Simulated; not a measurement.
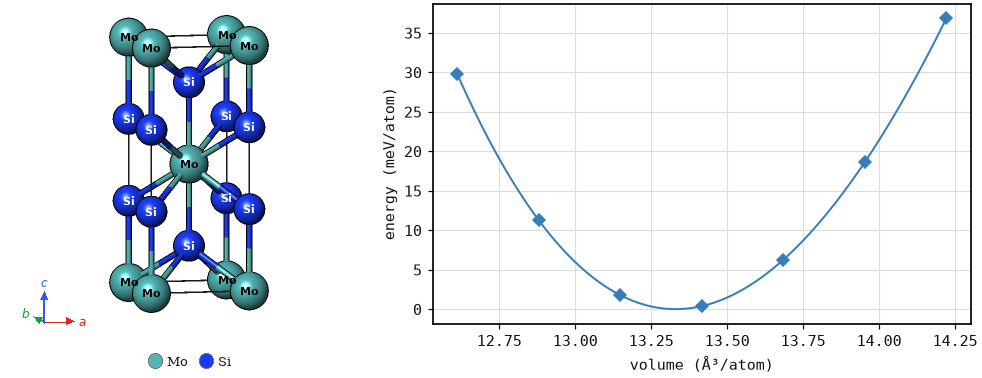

The plot gives the computed energy against volume for Si₂Mo, space group I4/mmm (No. 139). The conventional cell is drawn beside the plot.

Starting cell:
```cif
data_structure
_symmetry_space_group_name_H-M 'P 1'
_symmetry_Int_Tables_number 1
_cell_length_a 4.5353
_cell_length_b 4.5353
_cell_length_c 4.5353
_cell_angle_alpha 138.684
_cell_angle_beta 138.684
_cell_angle_gamma 59.857
_cell_volume 40.25
loop_
_atom_site_label
_atom_site_type_symbol
_atom_site_fract_x
_atom_site_fract_y
_atom_site_fract_z
_atom_site_occupancy
Mo1 Mo 0.00000 0.00000 0.00000 1
Si1 Si 0.66700 0.66700 0.00000 1
Si2 Si 0.33300 0.33300 0.00000 1
```

Calculation: plane-wave DFT, no spin polarisation; energies at scaled volumes of the given cell, shape and fractions fixed, counted from the fit's minimum, third-order Birch-Murnaghan fit. Level: r2SCAN.

- k mesh: 12×12×12
- occupations: Fermi–Dirac
- smearing width: 0.05 eV
- potentials: built-in PAW
- wave cutoff: 500 eV
- density cutoff: 2000 eV

This calculation gives: equilibrium volume 13.33 Å³/atom and bulk modulus 223 GPa.

Now Mo is replaced by W on all its sites, which gives Si₂W in the same structure. Predict the effect.

The equilibrium volume rises from 13.33 to 13.41 Å³/atom (+0.6 %) and the bulk modulus rises from 223 to 238 GPa (+6.7 %).

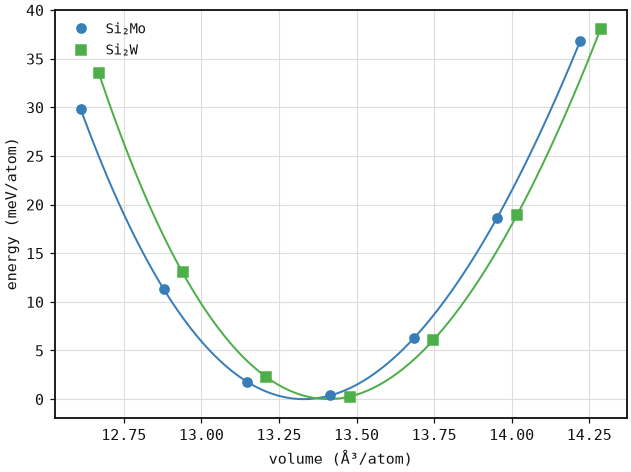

The two results together.

For both, limits of the calculation: shape and atomic fractions are frozen while scaling, which makes layered, chain and framework solids too stiff.

V0 and the bulk modulus come from third-order Birch–Murnaghan fits.

Timing: of two timed runs behind this (r2SCAN equation of state; inputs of 3 atoms), the shorter took 72 s of wall time and the longer 74 s, on 2 threads of AMD EPYC (Zen 3) or Intel Xeon at 2.7 GHz. The hosts were shared with other jobs. The program was a development build.
